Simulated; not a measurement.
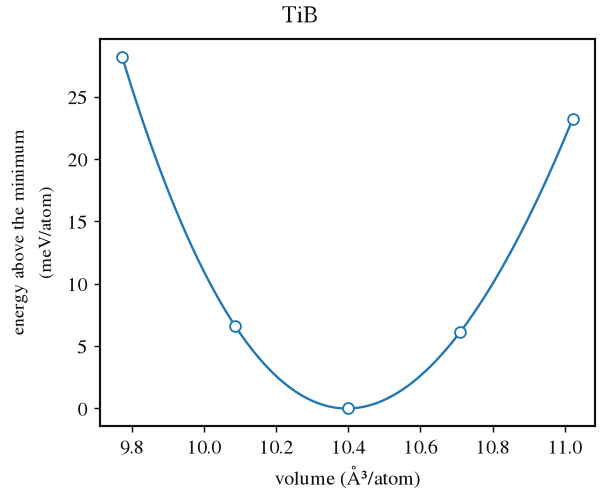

The plot gives the computed energy above the minimum against volume for TiB, space group Pnma (No. 62).

Cell as given: a = 6.059 Å, b = 3.033 Å, c = 4.527 Å, α = 90.00°, β = 90.00°, γ = 90.00°; 8 atoms.

Computed with an electronic-structure code: third-order Birch-Murnaghan fit to density functional energies at scaled volumes of the given relaxed cell, shape and atoms relaxed at each volume (as far as symmetry leaves them free); energies count from the fitted minimum; plane waves with PAW datasets, Γ-centred k mesh. Level: PBEsol, no spin polarisation.

- wave cutoff: 420 eV
- k mesh: 6×12×8
- occupations: Gaussian
- smearing width: 0.1 eV

> How stiff is the solid, and where is its volume at rest?

A third-order Birch–Murnaghan fit gives V0 = 10.40 Å³/atom, B0 = 218 GPa and B′ = 4.1.

> Is there a gap?

No, the levels on the k mesh show a metal at every point.

The computed values:

```csv
volume (Å³/atom),energy above the minimum (meV/atom)
9.774,28.2
10.086,6.6
10.398,0.0
10.710,6.1
11.022,23.2
```

Wall times with 8 atoms in the input, where recorded: PBEsol fixed-volume relaxation (4 runs), 62 to 86 s each; PBEsol cell relaxation, 1.7 min. They ran on 2 threads of Arm Neoverse V1. Each time covers all that its run computed. The hosts were shared with other jobs. The program was a development build.
